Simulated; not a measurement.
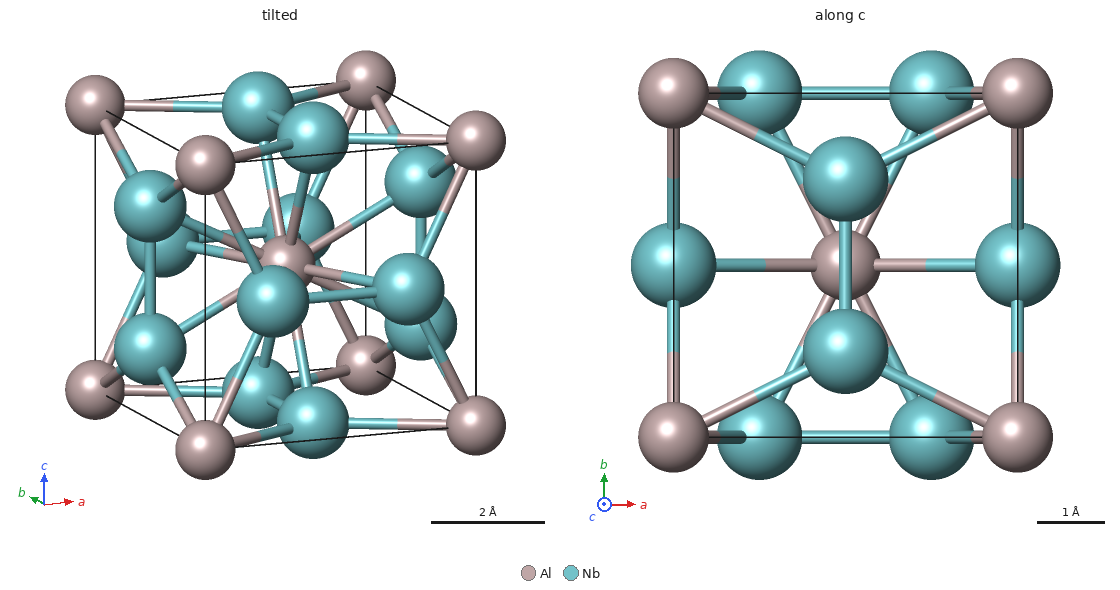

Drawn in the ball-and-stick manner and seen slightly off an axis and along the c axis. Lines trace the edges of the conventional unit cell. Cell: a = 5.20 Å, b = 5.20 Å, c = 5.20 Å, α = 90.00°, β = 90.00°, γ = 90.00°.

Its origin is a structure listed in the Materials Project. Earlier steps of the study may have refined or changed the cell and positions. It was run through an electronic-structure code as a DFT input.

> Describe the crystal.

The structure is one of Nb₃Al. The lattice is primitive cubic and the space group Pm-3n (No. 223). This arrangement goes by the name Cr₃Si (A15) type. Cell content 6 Nb, 2 Al; Z = 2. The coordination shell of Al holds twelve Nb at about 2.9 Å. Nb is linked to four Al and two Nb (about 2.9 Å to Al, 2.6 Å to Nb). Not all metal-metal contacts are counted. The bonds build a three-dimensional framework.

The calculation used DFT PBEsol, scalar-relativistic, plane waves, PAW, with plane waves up to 420 eV, k-mesh 8×8×8, Gaussian smearing of 0.1 eV, no spin polarisation.

> How large a gap does the method give, if there is one?

A metal: bands cross the Fermi level.

> What net charge does each kind of atom have (Bader)?

Nb +0.01 e; Al -0.04 e.

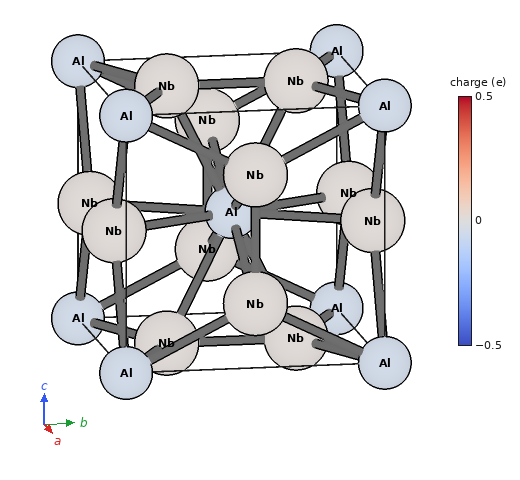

The atoms coloured by those charges. The run's cell of 8 atoms is drawn.

> Are forces and stress small enough to call this relaxed?

No. All forces vanish to within 0.01 eV/Å. The pressure is -5.0 GPa, so the cell would contract.

The PBEsol single point behind this (8 atoms in its input) took 38 s (wall time) on 2 threads of Intel Xeon 6975P-C (Granite Rapids), with a peak memory of 0.73 GiB. The command was `dft run input.yaml --threads 2 --pin off --max-ram 5120MiB --backend cpu --events-out ev --progress --plain --runs-dir out`. The host was shared, and the program was a development build.
